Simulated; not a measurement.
## Al: a changed input and its effect

System: Al (I4/mmm, 2 atoms in the cell).
Method of run 1: DFT, PBEsol, dispersion d4, plane waves, PAW, no spin polarisation.

The structure derives from a Materials Project entry. Text and figures count atoms from 1; the logs count them from 0 in places.

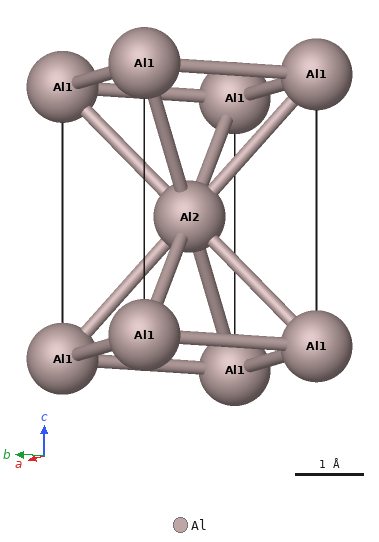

The input geometry (ball-and-stick view of the cell of the calculation, seen at an oblique angle; atoms are numbered from 1 in the order of the input). Near neighbours in the crystal (not all of them lie inside the picture): Al has 12 Al at 2.83 to 2.86 Å.

Input file, run 1:
```yaml
crystal:
  lattice:
    - [2.000167439, 2.000167439, 0.0]
    - [-2.000167439, 2.000167439, 0.0]
    - [0.0, 0.0, 4.0756234892]
  atoms:
    - { symbol: Al, position: [0.0, 0.0, 0.0] }
    - { symbol: Al, position: [0.5, 0.5, 0.5] }
kpoints:
  mp_grid: { grid: [18, 18, 14] }
hamiltonian:
  xc: pbesol
  dispersion: d4
scf:
  occupations: { method: gaussian, width: 0.1 }
output:
  forces: true
  eigenvalues: true
  stress: true
relax:
  adjacent_minimum: "off"
  f_tol: 0.008
  max_steps: 40
  cell: { stress_tol: 0.015, fix: [c, angles] }
```

Command:
```bash
dft run input.yaml --threads 1 --pin off --max-ram 2560MiB --backend cpu --events-out ev --progress --plain --runs-dir out
```

Hardware: 1 thread of Intel Xeon (Sapphire Rapids), 32 GiB of memory available, shared host.

Output, shortened to warnings, some set-up lines, iterations and results (run 1):
```
Basis set: ecut = 420 eV, 673 PW (Γ), exchange–correlation on 40×40×60 points (8 copies of the dense FFT grid, shifted against one another)
Symmetry: 32 space group operations
k-points: 440 of 4536
Initial density: superposition of atomic densities (neutral atoms: chi_scale 0, normalization atom), corrected by the library's trained network
[...]
SCF iter   1: F=—  HF=-1049.501228 eV  |F-HF|=—  |Δ(HF+E_count)|=         —  Δρ=6.66e-4  dr2=5.37e-5  ethr=1.77e-3  ⟨swp⟩=5.1  Hψ=24811  notcnv=0
SCF iter   2: F=—  HF=-1049.501371 eV  |F-HF|=—  |Δ(HF+E_count)|=   1.44e-4  Δρ=3.73e-4  dr2=1.85e-5  ethr=8.96e-7  ⟨swp⟩=1.7  Hψ=7154  notcnv=0
SCF iter   3: F=—  HF=-1049.501385 eV  |F-HF|=—  |Δ(HF+E_count)|=   1.36e-5  Δρ=2.56e-5  dr2=1.95e-7  ethr=3.08e-7  ⟨swp⟩=1.0  Hψ=2987  notcnv=0
SCF iter   4: F=-1049.501385 eV  HF=-1049.501385 eV  |F-HF|=4.60e-9  |Δ(HF+E_count)|=   1.04e-7  Δρ=4.57e-6  dr2=7.11e-9  ethr=3.26e-9  ⟨swp⟩=2.1  Hψ=4319  notcnv=0
SCF iter   5: F=-1049.501385 eV  HF=-1049.501385 eV  |F-HF|=2.29e-10  |Δ(HF+E_count)|=   3.89e-9  Δρ=9.79e-7  dr2=3.24e-10  ethr=1.19e-10  ⟨swp⟩=1.7  Hψ=3765  notcnv=0
[... 26 lines ...]
SCF iter   2: F=—  HF=-1049.505886 eV  |F-HF|=—  |Δ(HF+E_count)|=   5.92e-5  Δρ=4.41e-7  dr2=3.67e-11  ethr=1.33e-11  ⟨swp⟩=2.8  Hψ=5435  notcnv=0
SCF iter   3: F=—  HF=-1049.505886 eV  |F-HF|=—  |Δ(HF+E_count)|=  2.05e-12  Δρ=2.55e-7  dr2=1.16e-11  ethr=1.00e-12  ⟨swp⟩=4.6  Hψ=11894  notcnv=0
SCF iter   4: F=-1049.505886 eV  HF=-1049.505886 eV  |F-HF|=2.27e-13  |Δ(HF+E_count)|=  1.36e-12  Δρ=3.44e-8  dr2=2.61e-13  ethr=1.00e-12  ⟨swp⟩=3.0  Hψ=10178  notcnv=0
SCF 6 converged in 4 iterations: F = -1049.505886 eV  dr2 = 2.61e-13
relax step   6: F+E_penalty+E_count = -1049.50588643 eV  Δ(F+E_penalty+E_count) = +2.763e-6 eV  max|allowed force component| = 3.390e-32 eV/Å  Δτ_max = 0.0000 Å  P = -0.827 …
basis re-selected at this cell: Δ(F+E_penalty+E_count) = +2.763e-6 eV, ΔP = -0.000 GPa vs the last step (what re-selecting the basis moved, of the pressure what is left beyond the Pulay correction that the steps carried, after the strain that the cell walked since its last selection, with what the …
SCF converged after 4 iterations
Free energy (F): -1049.505886 eV
Harris-Foulkes:  -1049.505886 eV  (|F-HF|=2.27e-13)
Internal energy: -1049.501888 eV  (E = F + TS)
E sigma→0 (E₀):  -1049.503887 eV
Entropy (-TS):   -0.003998 eV (-1.999 meV/atom)
Fermi energy:    8.242517 eV
--- Per-component energies (eV) ---
  E_band       = 22.318094
  E_kinetic    = 46.672251
  E_local      = 20.545941  (includes V_loc(G=0)·N_el)
  E_nonlocal   = 20.847457
  E_hartree    = 0.219629
  E_xc         = -79.232789
  E_vxc        = -58.863593  (∫ρ·V_xc dr)
  E_paw        = -909.527182  (= ΣΔE_a)
  E_vpaw       = -7.323214  (= ΣTr[D̂ρ^β])
  E_aug_tail   = -0.000005  (compensation charges beyond the density's cutoff)
  E_ewald      = -148.652386
  E_disp       = -0.413081  (pairwise vdW)
  E_core_change = 0.038278  (= ΣΔE_core)
  E_smearing   = -0.003998  (= −TS)
  E_closure    = 0.000000  (closes the sum)
  Σ components = -1049.505886   (vs F -1049.505886, Δ=0.00e0)
--- Forces (eV/Å), atoms counted from 1 ---
  atom   1  Al     0.00000000    -0.00000000     0.00000000
  atom   2  Al     0.00000000    -0.00000000     0.00000000
  max |Σ_I F_I| component: 8.01e-32 eV/Å
--- Stress (GPa, compression-positive) ---
       -0.000157      -0.000000       0.000000
       -0.000000      -0.000157       0.000000
        0.000000       0.000000      -2.481653
  P = ⅓ Tr σ = -0.8273 GPa (-8.273 kbar)
--- Relaxed structure (4 steps of the walk, 4 accepted, 2 SCFs on fresh bases) ---
  F+E_penalty+E_count = -1049.50588643 eV   max|allowed force component| = 3.390e-32 eV/Å   (the final SCF, on the basis selected at the relaxed cell)
  cell:  # Å, volume = 31.9298 Å³
    - [1.9791828225675925, 1.9791828225675925, 0.0]
    - [-1.9791828225675925, 1.9791828225675925, 0.0]
    - [0.0, 0.0, 4.0756234892]
  atoms:
    - { symbol: Al, position: [0.0, 0.0, 0.0] }
    - { symbol: Al, position: [0.5, 0.5, 0.5] }
```

The input of run 2 differs as follows (lines with − go, lines with + come):
```diff
+basis:
+  ecutwfc: 420
-  dispersion: d4
```

Predict how the results change.

The total energies belong to different models, so their difference says nothing on which is more stable or more accurate. The pressure goes from −0.83 to −0.50 GPa. The volume per atom goes from 15.96 to 16.27 Å³. The SCF takes 16 iterations over all geometry steps against 24.

Output, shortened to warnings, some set-up lines, iterations and results (run 2):
```
Basis set: ecut = 420 eV, 673 PW (Γ), exchange–correlation on 40×40×60 points (8 copies of the dense FFT grid, shifted against one another)
Symmetry: 32 space group operations
k-points: 440 of 4536
Initial density: superposition of atomic densities (neutral atoms: chi_scale 0, normalization atom), corrected by the library's trained network
[...]
SCF iter   1: F=—  HF=-1049.096317 eV  |F-HF|=—  |Δ(HF+E_count)|=         —  Δρ=6.66e-4  dr2=5.37e-5  ethr=1.77e-3  ⟨swp⟩=5.1  Hψ=24811  notcnv=0
SCF iter   2: F=—  HF=-1049.096461 eV  |F-HF|=—  |Δ(HF+E_count)|=   1.44e-4  Δρ=3.73e-4  dr2=1.85e-5  ethr=8.96e-7  ⟨swp⟩=1.7  Hψ=7154  notcnv=0
SCF iter   3: F=—  HF=-1049.096475 eV  |F-HF|=—  |Δ(HF+E_count)|=   1.36e-5  Δρ=2.56e-5  dr2=1.95e-7  ethr=3.08e-7  ⟨swp⟩=1.0  Hψ=2987  notcnv=0
SCF iter   4: F=-1049.096475 eV  HF=-1049.096475 eV  |F-HF|=4.60e-9  |Δ(HF+E_count)|=   1.04e-7  Δρ=4.57e-6  dr2=7.11e-9  ethr=3.26e-9  ⟨swp⟩=2.1  Hψ=4319  notcnv=0
SCF iter   5: F=-1049.096475 eV  HF=-1049.096475 eV  |F-HF|=2.29e-10  |Δ(HF+E_count)|=   3.89e-9  Δρ=9.79e-7  dr2=3.24e-10  ethr=1.19e-10  ⟨swp⟩=1.7  Hψ=3765  notcnv=0
[... 14 lines ...]
SCF iter   2: F=—  HF=-1049.096520 eV  |F-HF|=—  |Δ(HF+E_count)|=   4.76e-5  Δρ=9.71e-7  dr2=9.33e-11  ethr=2.22e-11  ⟨swp⟩=2.6  Hψ=5132  notcnv=0
SCF iter   3: F=—  HF=-1049.096520 eV  |F-HF|=—  |Δ(HF+E_count)|=  1.16e-11  Δρ=5.84e-7  dr2=2.93e-11  ethr=1.55e-12  ⟨swp⟩=1.0  Hψ=3080  notcnv=0
SCF iter   4: F=-1049.096520 eV  HF=-1049.096520 eV  |F-HF|=0.00e0  |Δ(HF+E_count)|=  1.23e-11  Δρ=4.29e-8  dr2=4.49e-13  ethr=1.00e-12  ⟨swp⟩=3.6  Hψ=10859  notcnv=0
SCF 4 converged in 4 iterations: F = -1049.096520 eV  dr2 = 4.49e-13
relax step   4: F+E_penalty+E_count = -1049.09651958 eV  Δ(F+E_penalty+E_count) = +2.746e-5 eV  max|allowed force component| = 1.233e-32 eV/Å  Δτ_max = 0.0000 Å  P = -0.503 …
basis re-selected at this cell: Δ(F+E_penalty+E_count) = +2.746e-5 eV, ΔP = -0.002 GPa vs the last step (what re-selecting the basis moved, of the pressure what is left beyond the Pulay correction that the steps carried, after the strain that the cell walked since its last selection, with what the …
SCF converged after 4 iterations
Free energy (F): -1049.096520 eV
Harris-Foulkes:  -1049.096520 eV  (|F-HF|=0.00e0)
Internal energy: -1049.092514 eV  (E = F + TS)
E sigma→0 (E₀):  -1049.094517 eV
Entropy (-TS):   -0.004006 eV (-2.003 meV/atom)
Fermi energy:    8.039829 eV
--- Per-component energies (eV) ---
  E_band       = 21.432001
  E_kinetic    = 46.076652
  E_local      = 19.964812  (includes V_loc(G=0)·N_el)
  E_nonlocal   = 20.757998
  E_hartree    = 0.211794
  E_xc         = -78.972500
  E_vxc        = -58.531327  (∫ρ·V_xc dr)
  E_paw        = -909.455266  (= ΣΔE_a)
  E_vpaw       = -7.259716  (= ΣTr[D̂ρ^β])
  E_aug_tail   = -0.000005  (compensation charges beyond the density's cutoff)
  E_ewald      = -147.714277
  E_core_change = 0.038278  (= ΣΔE_core)
  E_smearing   = -0.004006  (= −TS)
  E_closure    = 0.000000  (closes the sum)
  Σ components = -1049.096520   (vs F -1049.096520, Δ=0.00e0)
--- Forces (eV/Å), atoms counted from 1 ---
  atom   1  Al    -0.00000000     0.00000000     0.00000000
  atom   2  Al    -0.00000000     0.00000000     0.00000000
  max |Σ_I F_I| component: 3.20e-31 eV/Å
--- Stress (GPa, compression-positive) ---
       -0.002174      -0.000000       0.000000
       -0.000000      -0.002174       0.000000
        0.000000       0.000000      -1.505590
  P = ⅓ Tr σ = -0.5033 GPa (-5.033 kbar)
--- Relaxed structure (3 steps of the walk, 3 accepted, 1 SCFs on fresh bases) ---
  F+E_penalty+E_count = -1049.09651958 eV   max|allowed force component| = 1.233e-32 eV/Å   (the final SCF, on the basis selected at the relaxed cell)
  cell:  # Å, volume = 32.5429 Å³
    - [1.998093397872474, 1.998093397872474, 0.0]
    - [-1.998093397872474, 1.998093397872474, 0.0]
    - [0.0, 0.0, 4.0756234892]
  atoms:
    - { symbol: Al, position: [0.0, 0.0, 0.0] }
    - { symbol: Al, position: [0.5, 0.5, 0.5] }
```

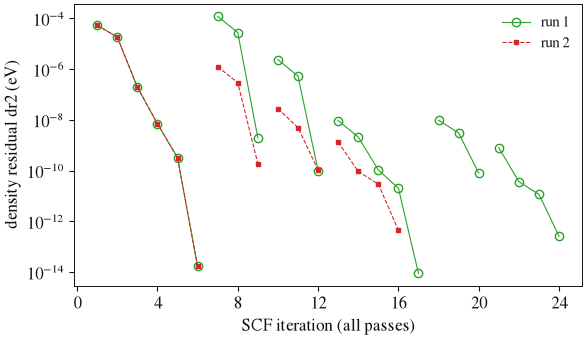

Convergence of the two runs: density residual dr2 against the SCF iteration. A break in a curve parts two SCF passes. Run 1 takes 24 iterations in all, and run 2 takes 16.

The two runs side by side:

| quantity | run 1 | run 2 |
| --- | --- | --- |
| outcome | converged | converged |
| free energy per atom (eV) | −524.7529 | −524.5483 |
| energy per atom, smearing taken to zero (eV) | −524.7519 | −524.5473 |
| gap on the mesh (eV) | 0.00 | 0.00 |
| pressure (GPa) | −0.83 | −0.50 |
| volume per atom (Å³) | 15.96 | 16.27 |
| largest force (eV/Å) | 0.000 | 0.000 |
| SCF iterations | 24 | 16 |
| irreducible k-points | 440 | 440 |
| wall time (shared host) | 25 s | 18 s |
